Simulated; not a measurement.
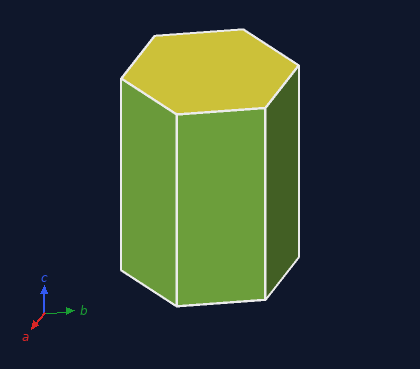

BFDH (Bravais–Friedel–Donnay–Harker) growth shape, computed from the cell and space group alone: each face lies at a distance from the centre proportional to 1/d(hkl), with d taken for the first order that the space group does not extinguish. It ignores bonding, solvent and kinetics. Faces of one form share a colour. Cell of YCo3B2: space group P6/mmm (No. 191), a = 5.021 Å, b = 5.021 Å, c = 3.025 Å, α = 90.00°, β = 90.00°, γ = 120.00°. The structure is a calculation's input; it may be strained or unrelaxed. Forms under 0.4 % of the area are left out.

Which form is which colour?

green: {100} (d = 4.35 Å, 74 % of the area); yellow: {001} (d = 3.02 Å, 26 % of the area).

Cost: the run behind this (6 atoms in its input) took 8.2 s of wall time on 2 threads (processor not recorded). The program was a development build.
